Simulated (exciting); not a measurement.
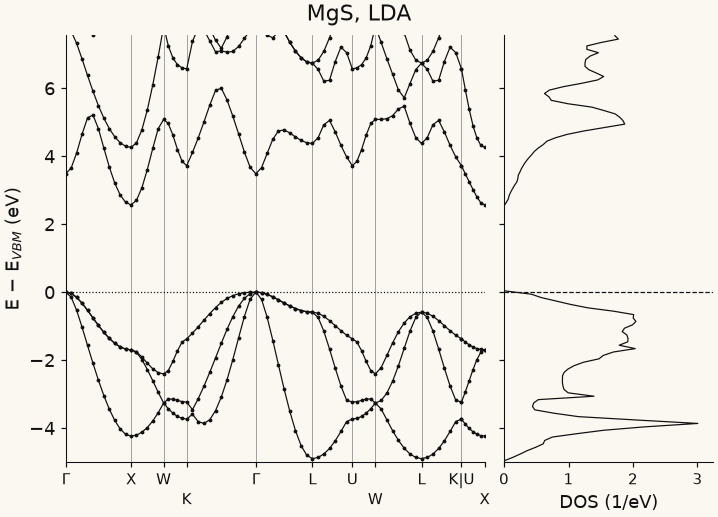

Band structure and density of states. Energies are counted from the top of the valence band.

System: rocksalt MgS, space group Fm-3m, 2 atoms in the primitive cell; cubic a = 5.203 Å.

Method: LDA, all-electron LAPW+lo, shipped species files with second energy derivatives, valence relativity iora*, no spin polarisation, no spin-orbit coupling, 9×9×9 k mesh, Fermi-Dirac smearing of 0.05 eV (exciting sodium).

**What does the band structure say about the gap?**

The material is gapped. The gap along this path is 2.57 eV and indirect, from the valence-band top at Γ to the conduction-band bottom at X; the smallest direct gap is 3.48 eV, at Γ.

**How many bands meet at the valence-band top?**

Three bands meet at the valence-band top at Γ: it is triply degenerate (spin aside).

LDA, GGA and most meta-GGA functionals understate gaps.

Run time: the LDA band structure behind this (2 atoms in its input) took 37 s of wall time on one thread of Arm Neoverse V1. The host was shared, so the time is rough.
